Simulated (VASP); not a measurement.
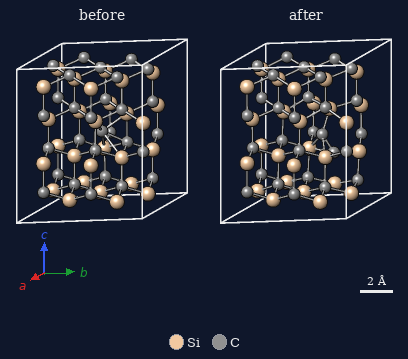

The structure of a defect cell of composition Si₂₈C₂₉ before (left) and after (right) a relaxation, at one scale.

The picture is a ball-and-stick view of the cell of the calculation (origin shifted), seen slightly off an axis.

The run lets the atoms move in a fixed cell.

Level of theory: Kohn-Sham DFT of a periodic cell, PBE, VASP PAW PBE potentials, recommended in VASP.

Input file:
```
PREC = Normal
ENCUT = 450
EDIFF = 1E-6
ISMEAR = 0
SIGMA = 0.01
LREAL = Auto
LASPH = True
NELM = 80
ALGO = Normal
ISIF = 2
LWAVE = False
LCHARG = False
GGA = PE
IBRION = 2
NSW = 70
EDIFFG = -0.025
ICORELEVEL = 1
NELECT = 230.0
ISYM = 0
KPAR = 4
NCORE = 2
```

Command:
```bash
cat potpaw_PBE.64/Si/POTCAR potpaw_PBE.64/C/POTCAR > POTCAR
mpirun -np 8 vasp_std > vasp.out
```

Question: What changed between the two?

Answer: The atom that moves furthest is a C atom (1.12 Å roughly along [−1 3 −1]). By element the largest moves are C 1.12 Å, Si 0.33 Å. The cell stays as it was. Some distances before and after: C–Si 1.886 → 2.914 Å, C–Si 2.090 → 2.911 Å, C–Si 2.401 → 3.217 Å, C–C 2.016 → 2.755 Å. Near contacts open, among them: C–Si (1.89 → 2.91 Å), C–Si (2.09 → 2.91 Å), C–Si (2.17 → 2.90 Å). Among the angles between lasting bonds that change: Si–C–C 58.3° → 130.6°, C–Si–C 167.6° → 119.3°, Si–C–C 172.4° → 124.2°. The energy falls by 4.502 eV per cell of the calculation in 66 geometry steps. The largest force component goes from 2.7 to 0.014 eV/Å.

Limits of the set-up: the periodic images lie only 8.2 Å apart, so the values are limited by the cell's size.

Run time: the PBE relaxation behind this (57 atoms in its input) needed 61 min (wall time) on 8 MPI ranks of Intel Xeon Platinum 8259CL (Skylake/Cascade Lake). The host was shared, so the time is rough.
